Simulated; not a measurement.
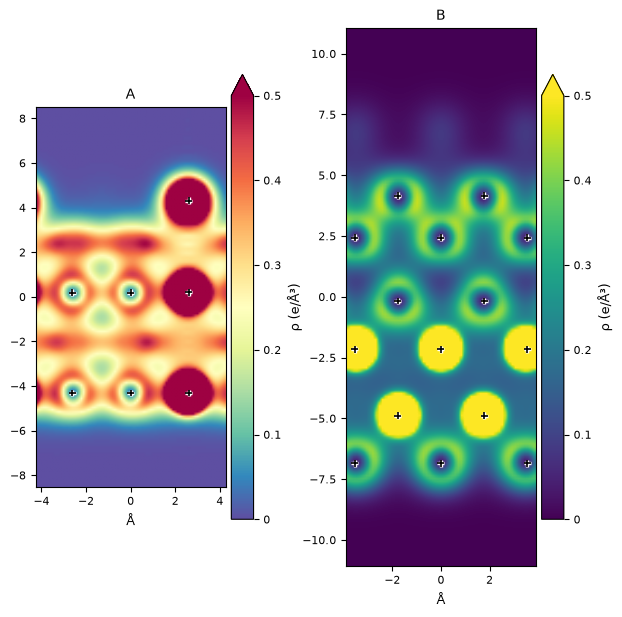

The valence pseudo-density of 2 systems, each on a plane through atoms (crosses mark nuclei in the plane).

Computed with an electronic-structure code, DFT PBEsol, scalar-relativistic, plane waves, PAW.

System 1: Ti4Si9 (slab), the (100) plane of the calculation cell, a cut from vacuum to vacuum. Relaxed with some atoms or directions held in place (force components of up to 0.9 eV/Å remain); computed without spin polarisation.

```cif
data_structure
_symmetry_space_group_name_H-M 'P 1'
_symmetry_Int_Tables_number 1
_cell_length_a 3.5170
_cell_length_b 3.5556
_cell_length_c 30.3829
_cell_angle_alpha 90.000
_cell_angle_beta 90.000
_cell_angle_gamma 90.000
_cell_volume 379.95
loop_
_atom_site_label
_atom_site_type_symbol
_atom_site_fract_x
_atom_site_fract_y
_atom_site_fract_z
_atom_site_occupancy
Si1 Si 0.00000 0.25000 0.27976 1
Si2 Si 0.50000 0.75000 0.28001 1
Ti1 Ti 0.50000 0.25000 0.34470 1
Si3 Si 0.00000 0.75000 0.36337 1
Si4 Si 0.00000 0.25000 0.41607 1
Ti2 Ti 0.50000 0.75000 0.43474 1
Si5 Si 0.50000 0.25000 0.49973 1
Si6 Si 0.00000 0.75000 0.50021 1
Ti3 Ti 0.00000 0.25000 0.56429 1
Si7 Si 0.50000 0.75000 0.58551 1
Si8 Si 0.50000 0.25000 0.64207 1
Ti4 Ti 0.00000 0.75000 0.65075 1
Si9 Si 0.00000 0.75000 0.73112 1
```

System 2: Si8Mo4Se (slab), the (110) plane of the calculation cell, a cut from vacuum to vacuum. Relaxed with some atoms or directions held in place (force components of up to 1.6 eV/Å remain); computed without spin polarisation.

Question: Which map belongs to which system?

Answer: Panel A is system 2, Si8Mo4Se: the plane holds Si, Mo and Se. Panel B is system 1, Ti4Si9: the plane holds Si and Ti. Si–Si (2.47 Å): the density is about 0.41 e/Å³ at the midpoint.

Of two timed runs behind this (PBEsol relaxation; inputs of 13 atoms), the shorter took 5.5 min of wall time and the longer 27 min, on one thread of Intel Xeon Platinum 8375C (Ice Lake). Launch command: `dft run input.yaml --threads 1 --pin off --max-ram 2560MiB --backend cpu --events-out ev --progress --plain --runs-dir out`. The hosts were shared, and the program was a development build.
